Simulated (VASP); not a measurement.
# CdO2: 7 runs along one coordinate

System: CdO2 (P-3m1, 3 atoms in the cell).
Method: Kohn-Sham DFT of a periodic cell, PBE, VASP PAW PBE potentials, recommended, no spin polarisation (VASP 6.6.1).

The 7 runs differ only in the geometry, by an even scaling of the cell at fixed fractional positions. The structure derives from a Materials Project entry.

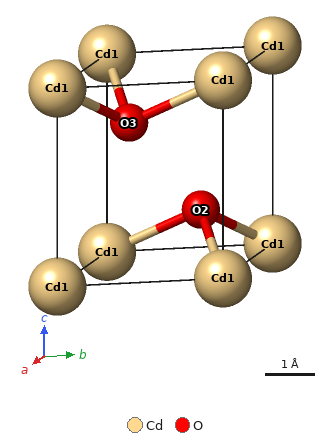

Figure 1. The structure of run 4 (ball-and-stick view of the cell of the calculation, seen slightly off an axis; atoms are numbered from 1 in the order of the input).

## INCAR of run 4
```
SYSTEM = CdO2
PREC     = Accurate       ! precision mode
ENCUT    = 520            ! plane-wave cutoff, eV
EDIFF    = 1E-7           ! SCF threshold, eV
ISMEAR   = -1             ! smearing method
SIGMA    = 0.05           ! smearing width, eV
LREAL    = .False.        ! projectors in reciprocal space
LASPH    = .True.         ! aspherical terms in the spheres
NELM     = 100            ! most SCF steps
ALGO     = Normal         ! electronic algorithm
ISIF     = 2              ! what is computed and relaxed
LWAVE    = .False.        ! write WAVECAR
LCHARG   = .True.         ! write CHGCAR
GGA      = PE             ! functional
LELF     = .True.         ! ELF
LVHAR    = .True.       
NBANDS   = 19             ! bands
```

## KPOINTS of run 4
```
regular mesh
0
Gamma
  9 9 7
  0 0 0
```

## POSCAR of run 4
```
CdO2
1.0
    3.4762295762      0.0000000000      0.0000000000
   -1.7381147881      3.0105031223      0.0000000000
    0.0000000000      0.0000000000      4.1480760000
Cd O
1 2
Direct
    0.0000000000      0.0000000000      0.0000000000
    0.3333333333      0.6666666667      0.2442190000
    0.6666666667      0.3333333333      0.7557810000
```

Command:
```bash
cat potpaw_PBE.64/Cd/POTCAR potpaw_PBE.64/O/POTCAR > POTCAR
mpirun -np 1 vasp_std > vasp.out
```

Run 6 has the same physical settings and fractional positions; its lattice vectors (Å) are:
```
   3.521975    0.000000    0.000000
  -1.760987    3.050120    0.000000
   0.000000    0.000000    4.202662
```

## Results, with one run withheld

```tsv
run	volume per atom (Å³)	free energy per atom, from the lowest run given (meV)	pressure (GPa)
1	13.602	0.92	1.41
2	13.891	0.00	−0.67
3	14.181	2.63	−2.51
4	14.470	8.36	−4.12
5	14.760	16.83	−5.53
6	15.049	?	?
7	15.338	40.69	−7.87
```

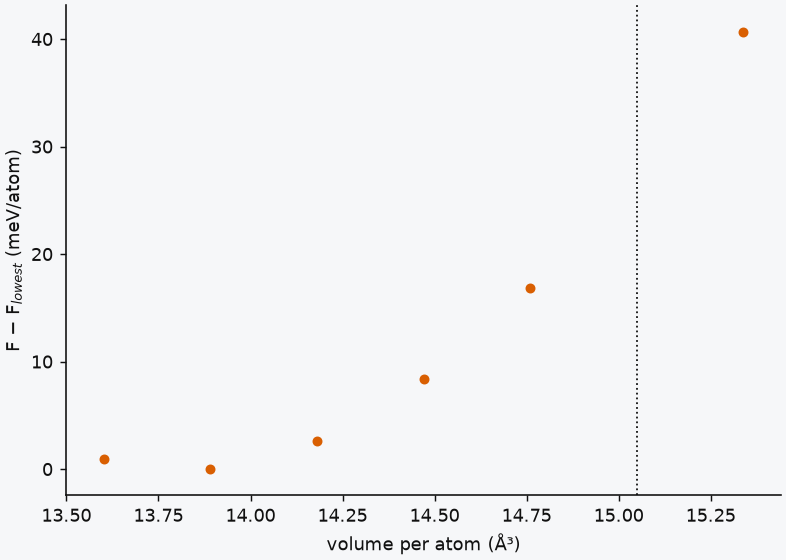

Figure 2. Free energy per atom of the runs given; the dotted line marks run 6.

Fit the runs given and predict run 6.

A cubic polynomial in V^(−2/3) (the Birch–Murnaghan form), fitted to the 6 runs given, misses them by at most 0.01 meV per atom. With x = V^(−2/3) − 0.16930 Å⁻², it reads F = 5.7348 − 2656.1 x + 2.975e+05 x² + 9.2471e+05 x³ (meV per atom). At run 6 it gives 27.71 meV per atom, and the run itself gives 27.70. The slope of the fit gives a pressure −dF/dV of −6.64 GPa there, and the run prints −6.78 GPa. The two needn't agree exactly: the fit is approximate, and the printed stress carries an error of its own. The fit has its minimum at 13.816 Å³ per atom, where V d²F/dV² gives 96.3 GPa. Cell shape and fractional positions are held, so this is the stiffness under even scaling; the relaxed bulk modulus wasn't computed and can be far lower in a crystal of layers, chains or molecules like this one.

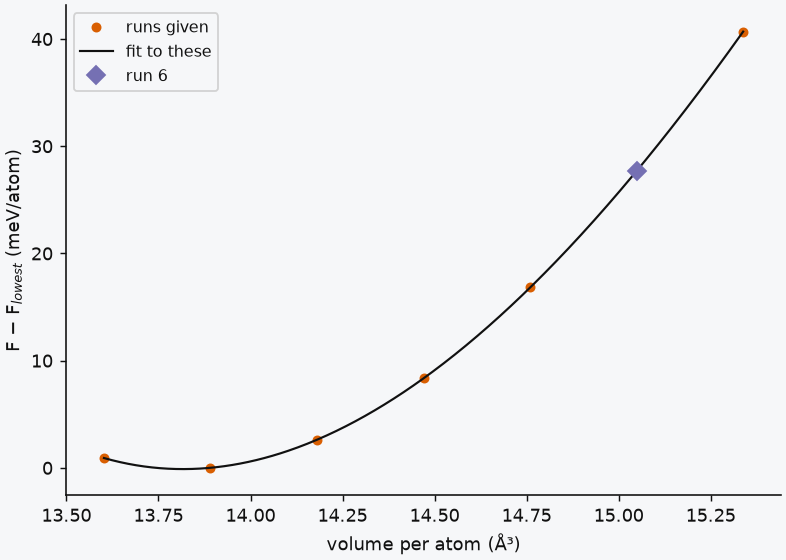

Figure 3. The fit and the withheld run.

## OSZICAR and lines of OUTCAR (run 6)
```
N       E                     dE             d eps       ncg     rms          rms(c)
DAV:   1     0.164747389094E+03    0.16475E+03   -0.13637E+04  2694   0.123E+03
DAV:   2    -0.396932076168E+01   -0.16872E+03   -0.16337E+03  2952   0.309E+02
DAV:   3    -0.121523470482E+02   -0.81830E+01   -0.80559E+01  3002   0.719E+01
DAV:   4    -0.121971644988E+02   -0.44817E-01   -0.44803E-01  2825   0.555E+00
DAV:   5    -0.121973372616E+02   -0.17276E-03   -0.17276E-03  2931   0.322E-01    0.101E+01
DAV:   6    -0.106752690249E+02    0.15221E+01   -0.15087E+01  3705   0.524E+01    0.139E+01
DAV:   7    -0.103584241623E+02    0.31684E+00   -0.12310E+00  2694   0.126E+01    0.588E+00
DAV:   8    -0.103288445209E+02    0.29580E-01   -0.33279E-01  2821   0.629E+00    0.108E+00
DAV:   9    -0.103244095927E+02    0.44349E-02   -0.28136E-02  2718   0.178E+00    0.242E-01
DAV:  10    -0.103248338981E+02   -0.42431E-03   -0.25941E-03  2841   0.423E-01    0.885E-02
DAV:  11    -0.103249717422E+02   -0.13784E-03   -0.27706E-04  2745   0.167E-01    0.238E-02
DAV:  12    -0.103249733448E+02   -0.16026E-05   -0.59174E-05  2868   0.102E-01    0.365E-02
DAV:  13    -0.103249778229E+02   -0.44781E-05   -0.49438E-06  2700   0.207E-02    0.663E-03
DAV:  14    -0.103249778709E+02   -0.47954E-07   -0.18513E-06  2849   0.145E-02    0.263E-03
DAV:  15    -0.103249777849E+02    0.86017E-07   -0.31054E-07  2763   0.440E-03
   1 F= -.10324978E+02 E0= -.10303107E+02  d E =-.437415E-01
[... from OUTCAR:]
  free energy    TOTEN  =       -10.32497778 eV
  energy without entropy =      -10.28123633  energy(sigma->0) =      -10.30310706
 E-fermi :  -0.8459     XC(G=0):  -9.9332     alpha+bet : -6.5755
  free  energy   TOTEN  =       -10.3249777849 eV
  energy  without entropy=      -10.2812363337  energy(sigma->0) =      -10.30310706
```

Wall times with 3 atoms in the input: PBE single point, 31 s; PBE equation of state (5 runs), 30 to 32 s each. They ran on one MPI rank of AMD EPYC 9R45 (Zen 5). Each time covers all that its run computed. The hosts were shared with other jobs.
